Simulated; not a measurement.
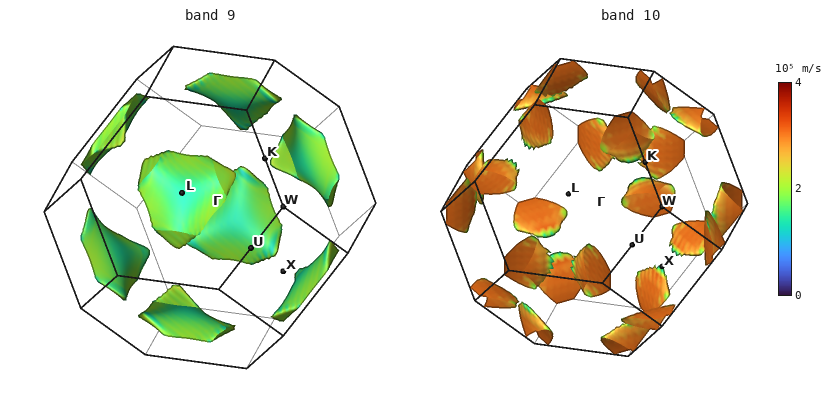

Fermi surface of CeO in space group Fm-3m, coloured by the Fermi speed.

Theory: DFT PBE, scalar-relativistic, plane waves, PAW; levels and slopes on a dense k mesh at the converged density. No spin polarisation. The levels come from a k mesh of 34×34×34 points. Unrelaxed database geometry. The cell comes from a database of computed structures, not from a measurement.

Q: Give the range and mean of the Fermi speed for each band.

A: Band 9: 1.4 to 2.2 × 10⁵ m/s over most of the sheet, 1.9 × 10⁵ m/s on average over states. Band 10: 1.7 to 3.1 × 10⁵ m/s over most of the sheet, 2.7 × 10⁵ m/s on average over states.

Q: Which of these bands adds most to the density of states at the Fermi level?

A: Band 9, with 1.4 of 2.4 states/eV per cell.

The f electrons are treated as band states by a semilocal functional, which places them too near the Fermi level in most such compounds. Spin-orbit coupling is left out; with Ce it can split, shift or remove sheets.

Run time: the run behind this (2 atoms in its input) took 11 s on one thread of Intel Xeon 6975P-C (Granite Rapids), with a peak memory of 0.52 GiB. The host was shared, and the program was a development build.
